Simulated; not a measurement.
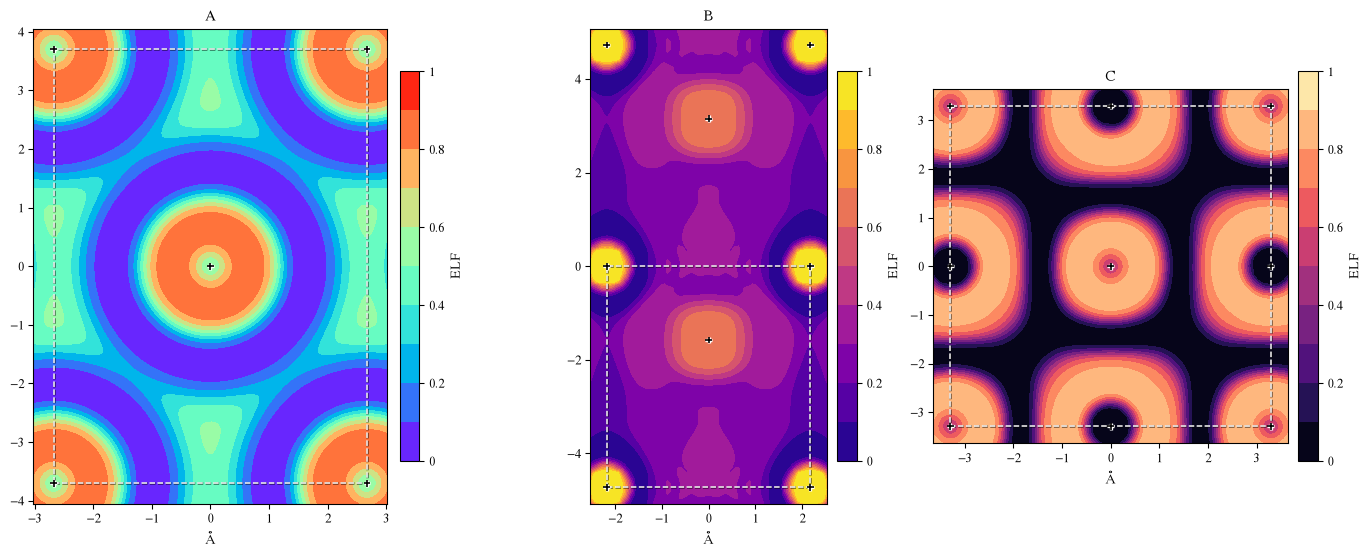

The electron localisation function of 3 systems, each on a plane through atoms (crosses mark nuclei in the plane).

Level of theory: DFT PBE, scalar-relativistic, plane waves, PAW.

System 1: K, the (11̄0) plane of the conventional cell. Space group I4/mmm; changed on purpose from its base cell (strain +0.0200 x Voigt [0, 1, 0, 0, 0, 0], atoms carried along); computed without spin polarisation.

System 2: KBr, the (010) plane of the conventional cell. Space group Fm-3m.

```
K Br
1.0
     6.58500    0.00000    0.00000
     0.00000    6.58500    0.00000
     0.00000    0.00000    6.58500
K Br
4 4
Direct
  0.00000 0.00000 0.00000
  0.50000 0.50000 0.00000
  0.50000 0.00000 0.50000
  0.00000 0.50000 0.50000
  0.50000 0.00000 0.00000
  0.00000 0.50000 0.00000
  0.00000 0.00000 0.50000
  0.50000 0.50000 0.50000
```

System 3: LiPt, the (110) plane of the conventional cell. Space group P-6m2; changed on purpose from its base cell (strain +0.000 along x and y, +0.030 along z, atoms carried along); computed without spin polarisation.

```yaml
crystal:
  lattice:
    - [2.72800, 0.00000, 0.00000]
    - [-1.36400, 2.36252, 0.00000]
    - [0.00000, 0.00000, 4.35278]
  atoms:
    - { symbol: Li, position: [0.00000, 0.00000, 0.50000] }
    - { symbol: Pt, position: [0.66667, 0.33333, 0.00000] }
```

Q: Which map belongs to which system?

A: Panel A is system 1, K: the plane holds K. K–K (4.56 Å): the ELF is about 0.20 at the midpoint (no localised pair shows between them). Panel B is system 3, LiPt: the plane holds Li and Pt. Li–Pt (2.69 Å): the ELF is about 0.35 at the midpoint. Panel C is system 2, KBr: the plane holds K and Br. K–Br (3.29 Å): the ELF is about 0.10 at the midpoint; a largely ionic contact.

Timing: 3 timed runs behind this (PBE single point) needed 1.3 to 18 s of wall time each, on one thread of Arm Neoverse V2 (where recorded). Launch command of the longest: `dft run input.yaml --threads 1 --pin off --max-ram 1228MiB --backend cpu --events-out ev --progress --plain --runs-dir out`. Some hosts were shared with other jobs. The program was a development build.
